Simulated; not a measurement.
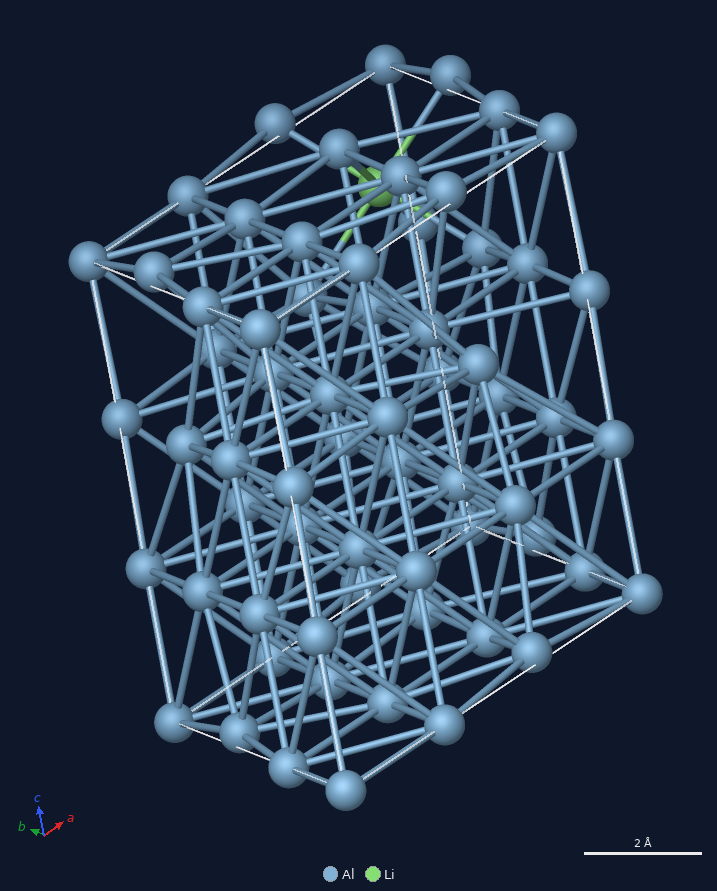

Crystal structure, ball-and-stick style, seen slightly off an axis. The outline marks the simulation cell. Cell: a = 8.574 Å, b = 8.574 Å, c = 8.574 Å, α = 60.00°, β = 60.00°, γ = 60.00°.

Describe this structure.

- The stoichiometry is LiAl₂₇.
- It takes space group Fm-3m (No. 225) on a face-centred cubic lattice.
- The cell comprises 1 formula unit: 1 Li, 27 Al.
- Around each Li lie six Al in an octahedral arrangement at about 2.3 Å.
- Numbers of contacts at bonding distance: Al 9 to 12 (mean 11.3).
- The bonds build a three-dimensional framework.

The model was built from a structure listed in the Materials Project, repeated into a supercell with a point defect put in. The atoms were relaxed in a fixed cell with DFT PBE, scalar-relativistic, plane waves, PAW.

Cost: the PBE relaxation behind this (28 atoms in its input) took 23 s of wall time on 4 threads of Arm Neoverse V1, with a peak memory of 1.2 GiB. The host was shared with other jobs. The program was a development build.
